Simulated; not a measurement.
InPt3

The calculation's input:

```
crystal:
  lattice:
    - [3.9380453599, 0.0, 0.0]
    - [0.0, 3.9380453599, 0.0]
    - [0.0, 0.0, 3.9380453599]
  atoms:
    - { symbol: In, position: [0.0, 0.0, 0.0] }
    - { symbol: Pt, position: [0.5, 0.5, 0.0] }
    - { symbol: Pt, position: [0.0, 0.5, 0.5] }
    - { symbol: Pt, position: [0.5, 0.0, 0.5] }
basis:
  ecutwfc: 420
kpoints:
  mp_grid: { grid: [12, 12, 12] }
hamiltonian:
  xc: pbe
scf:
  occupations: { method: gaussian, width: 0.15 }
output:
  forces: true
  stress: true
  eigenvalues: true
  write_density: true
  write_potential: true
  elf: true
  volumetric_format: npy
```

Run with:

```sh
dft run input.yaml --threads 2 --pin off --max-ram 4096MiB --backend cpu --events-out ev --progress --plain --runs-dir out
```

Below, planes, directions and counts refer to the conventional cell (a = 3.94 Å, b = 3.94 Å, c = 3.94 Å, α = 90.00°, β = 90.00°, γ = 90.00°).

Space group Pm-3m; computed pressure about 21 GPa in this cell; computed without spin polarisation.

Computed with DFT PBE, scalar-relativistic, plane waves, PAW.

**What will maps of the valence pseudo-density and electron localisation function show?**

In–Pt (2.78 Å): ρ is about 0.32 e/Å³ halfway; the ELF is about 0.25 at the midpoint; no localised pair shows between them.

**Metal or insulator at this level of theory?**

It has no gap at the Fermi level at this level of theory.

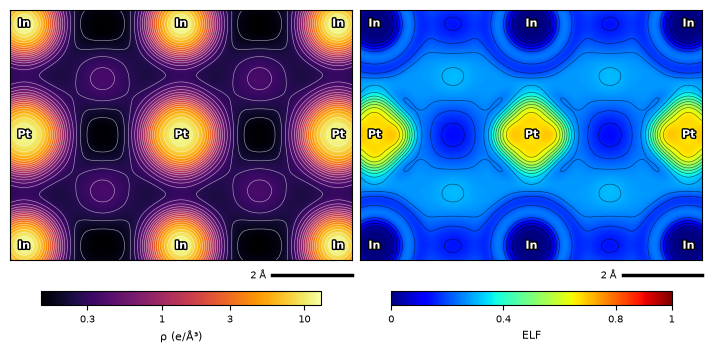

Computed valence pseudo-density and electron localisation function on the (110) plane of the conventional cell, in this order. 

Core electrons are frozen (PAW), and the valence fields are smoothed inside the atomic spheres.

The PBE single point behind this (4 atoms in its input) took 9.3 s of wall time on 2 threads of AMD EPYC 7R43 (Zen 3), with a peak memory of 0.5 GiB. The host was shared, and the program was a development build.
